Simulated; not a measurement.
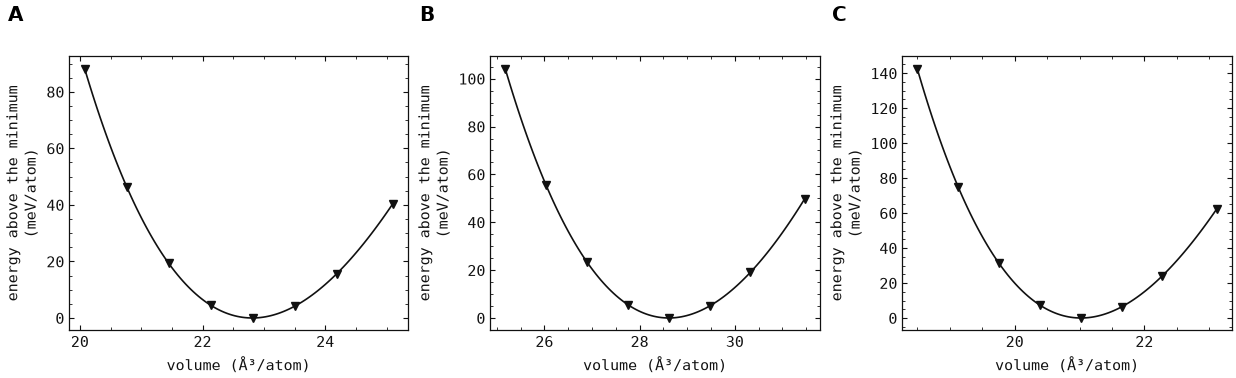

Each panel shows the energy above the minimum against volume for one of these solids: Ge, P6_3/mmc (No. 194); TePd, P6_3/mmc (No. 194); YSb, Fm-3m (No. 225).

Method: third-order Birch-Murnaghan fit to density functional energies at scaled volumes of the given relaxed cell, shape and atoms relaxed at each volume (as far as symmetry leaves them free); energies count from the fitted minimum; plane waves with PAW datasets, Γ-centred k mesh. Level: PBEsol, no spin polarisation.

Match the panels to the solids.

Answer. A is Ge (energy above the minimum from 0.0 meV/atom to 88.2 meV/atom, V0 22.81 Å³/atom, B0 67.6 GPa); B is YSb (energy above the minimum from 0.0 meV/atom to 104.2 meV/atom, V0 28.61 Å³/atom, B0 65.6 GPa); C is TePd (energy above the minimum from 0.0 meV/atom to 142.6 meV/atom, V0 21.02 Å³/atom, B0 116 GPa).

For Ge, limits of the calculation: the gap is small or closes, and spin-orbit coupling could change it.

Cost: 24 of the runs behind this (inputs of 2 to 4 atoms) took 2.9 to 69 s of wall time each (median 32 s), on 1 to 2 threads of various Arm Neoverse and Intel Xeon processors. The hosts were shared, so the times are rough. The program was a development build.
